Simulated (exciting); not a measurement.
The exciting input:

```xml
<input>
  <title>Mo</title>
  <structure speciespath="./" tshift="false">
    <crystal scale="1">
      <basevect>-2.992965190616 2.992965190616 2.992965190616</basevect>
      <basevect>2.992965190616 -2.992965190616 2.992965190616</basevect>
      <basevect>2.992965190616 2.992965190616 -2.992965190616</basevect>
    </crystal>
    <species speciesfile="Mo.xml" rmt="2.3">
      <atom coord="0.000000000000 0.000000000000 0.000000000000"/>
    </species>
  </structure>
  <groundstate do="fromscratch" ngridk="12 12 12" rgkmax="9" gmaxvr="14" lmaxapw="10" lmaxmat="10" lmaxvr="8" stype="Fermi Dirac" swidth="0.00183747" nempty="12" ValenceRelativity="iora*" epsengy="1e-05" epspot="1e-05" maxscl="60" outputlevel="normal">
    <libxc exchange="XC_GGA_X_RPBE" correlation="XC_GGA_C_PBE"/>
  </groundstate>
  <properties>
    <bandstructure>
      <plot1d>
        <path steps="80">
          <point coord="0 0 0" label="G"/>
          <point coord="0.5 -0.5 0.5" label="H"/>
          <point coord="0 0 0.5" label="N"/>
          <point coord="0 0 0" label="G"/>
          <point coord="0.25 0.25 0.25" label="P"/>
          <point coord="0.5 -0.5 0.5" label="H" breakafter="true"/>
          <point coord="0.25 0.25 0.25" label="P"/>
          <point coord="0 0 0.5" label="N"/>
        </path>
      </plot1d>
    </bandstructure>
    <dos nwdos="300" winddos="-0.6 0.5" inttype="tetra" ngrdos="100" nsmdos="0"/>
  </properties>
</input>
```

System: bcc Mo, space group Im-3m (No. 229), 1 atom in the primitive cell.

exciting; RPBE, all-electron LAPW+lo, shipped species files, valence relativity iora*, no spin polarisation, no spin-orbit coupling, 12×12×12 k mesh, Fermi-Dirac smearing of 0.05 eV.

Predict the main features of the band structure and density of states. The path is Γ–H–N–Γ–P–H|P–N.

A metal: 3 bands cross the Fermi level along this path. Bands cross the Fermi level on every line of the path. At Γ the nearest levels lie 1.29 eV below and 1.69 eV above the Fermi level. The density of states at the Fermi level is about 0.55 per eV and cell (mean within 0.25 eV).

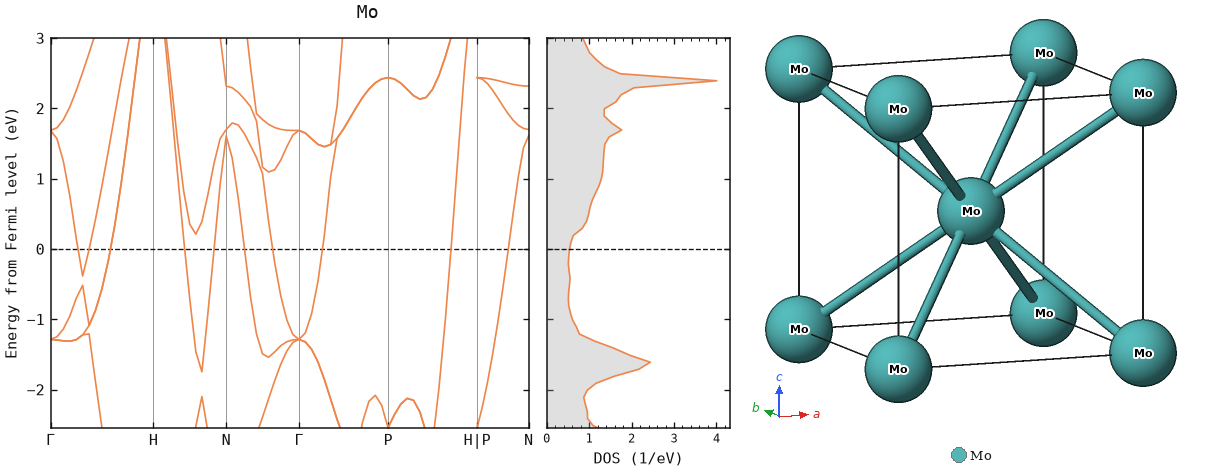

Band structure and density of states, beside the structure. Energies are counted from the Fermi level.

The RPBE band structure behind this took 25 s (wall time) on one thread of Arm Neoverse V2. Launch command: `OMP_NUM_THREADS=1 exciting_smp`. The host was shared, so the time is rough.
